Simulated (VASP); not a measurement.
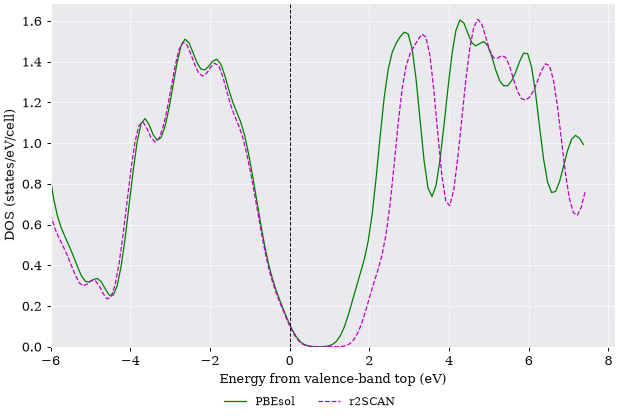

Total densities of states of zincblende GaP, space group F-43m, 2 atoms in the primitive cell (cubic a = 5.437 Å), by two methods on the same cell. The DOS curves are built from the levels of the k mesh with Gaussians 0.55 eV wide, which also blur the band edges; ripples of that width can come from the mesh. Each is counted from its own valence-band top.

Question: How do the methods compare?

Answer: PBEsol gives a gap of 1.45 eV and r2SCAN gives a gap of 1.84 eV.

Settings. PBEsol: VASP PAW PBE potentials, release 64 (Ga_d, P), no spin polarisation, no spin-orbit coupling, 10×10×10 k mesh, 520 eV cutoff, Gaussian smearing of 0.03 eV (VASP 6.6.1). r2SCAN: VASP PAW PBE potentials, release 64 (Ga_d, P), no spin polarisation, no spin-orbit coupling, 10×10×10 k mesh, 520 eV cutoff, Gaussian smearing of 0.03 eV (VASP 6.6.1).

Gaps are the smallest over all k points computed. The PAW data sets were made with another functional. Measured GaP has its conduction bottom near X; the order of its valleys hangs on the functional and the volume. LDA, GGA and most meta-GGA functionals understate gaps. The cell was relaxed beforehand with PBEsol.

Wall-clock times with 2 atoms in the input: PBEsol band structure, 35 s; r2SCAN band structure, 2.8 min. They ran on one MPI rank of Intel Xeon Platinum 8559C (Emerald Rapids). Launch command: `mpirun -np 1 vasp_std > vasp.out`. Each time covers all that its run computed. The hosts were shared with other jobs, which can slow a run.
